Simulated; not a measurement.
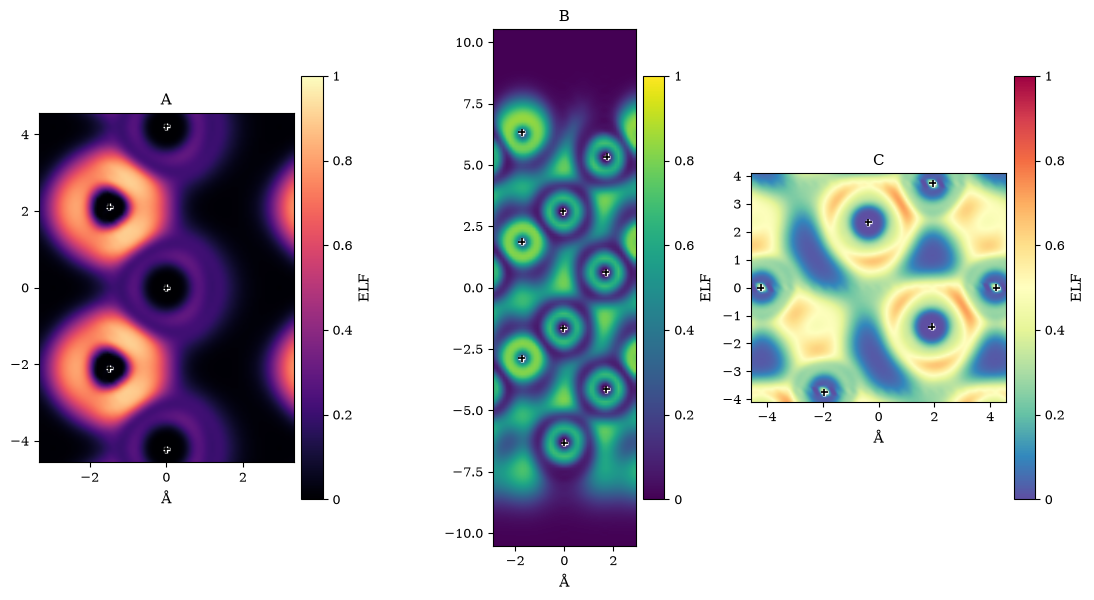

The electron localisation function of 3 systems, each on a plane through atoms (crosses mark nuclei in the plane).

Level of theory: DFT PBE, scalar-relativistic, plane waves, PAW.

System 1: InP, the (011) plane of the conventional cell. Space group F-43m.

```xyz
8
Lattice="5.9601 0.0000 0.0000 0.0000 0.0000 -5.9601 0.0000 5.9601 0.0000" Properties=species:S:1:pos:R:3 pbc="T T T"
In    2.9800    0.0000   -2.9800
In    0.0000    2.9800   -2.9800
In    0.0000    0.0000    0.0000
In    2.9800    2.9800    0.0000
P     4.4701    1.4900   -4.4701
P     1.4900    4.4701   -4.4701
P     1.4900    1.4900   -1.4900
P     4.4701    4.4701   -1.4900
```

System 2: Ti6O (slab), the (100) plane of the calculation cell, a cut from vacuum to vacuum. Computed without spin polarisation.

System 3: GaSb, the (11̄0) plane of the calculation cell. Space group P6₃mc; a structure from a database of computed crystals, not necessarily the ambient phase.

Q: Match each panel to its system.

A: Panel A is system 1, InP: the plane holds In and P. In–P (2.58 Å): the ELF peaks at about 0.90 in the valence shell of P, 0.8 Å from its nucleus, and is about 0.55 at the midpoint. Panel B is system 2, Ti6O: the plane holds Ti and O. Ti–Ti (2.77 Å): the ELF is about 0.20 at the midpoint (no shared electron pair shows on this line). Panel C is system 3, GaSb: the plane holds Ga and Sb. Ga–Sb (2.70 Å): the ELF peaks at about 0.70 between the atoms.

Wall time of the runs: PBE cell relaxation (2 atoms), 4.6 s on 2 threads of Arm Neoverse V2; PBE single point (8 atoms), 46 s on 2 threads of Intel Xeon 6975P-C (Granite Rapids); PBE relaxation (21 atoms), 2.2 min on 4 threads of Intel Xeon Platinum 8488C (Sapphire Rapids). Each time covers all that its run computed. The hosts were shared, and the program was a development build.
